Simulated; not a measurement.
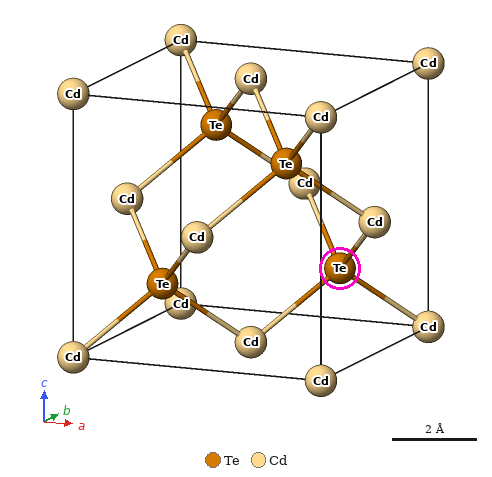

An orthographic ball-and-stick view of the structure, slightly off an axis. The lines enclose the drawn cell (a repeat of the simulation cell); boundary atoms appear with their images.

The cell measures a = 6.489 Å, b = 6.489 Å, c = 6.489 Å, α = 90.00°, β = 90.00°, γ = 90.00°.

Sticks mark Cd–Te up to 3.53 Å (cut-off distances).

> Read off the composition.

CdTe. The cell holds 4 Cd, 4 Te, counting shared atoms by their share.

> Give the element and the coordination of the marked atom.

It is a tellurium atom, bonded to four Cd in a tetrahedral arrangement at about 2.8 Å.

> In how many dimensions do the bonds extend?

The bonds build a three-dimensional framework.

> What pseudo-symmetry does the cell have?

Strictly the space group is Cm (No. 8, within 0.01 Å). It is a distorted form of a face-centred cubic structure, space group F-43m (No. 216) within 0.25 Å: zinc blende (sphalerite type).

The starting point was a structure as deposited in the Crystallography Open Database. The cell was then strained or its atoms displaced on purpose. A calculation with the program used it as input.

Timing: the PBEsol single point behind this (2 atoms in its input) needed 5.8 s of wall time on one thread of AMD EPYC 9R45 (Zen 5), with a peak memory of 0.56 GiB. Command: `dft run input.yaml --threads 1 --pin off --max-ram 2560MiB --backend cpu --events-out ev --progress --plain --runs-dir out`. The host was shared with other jobs. The program was a development build.
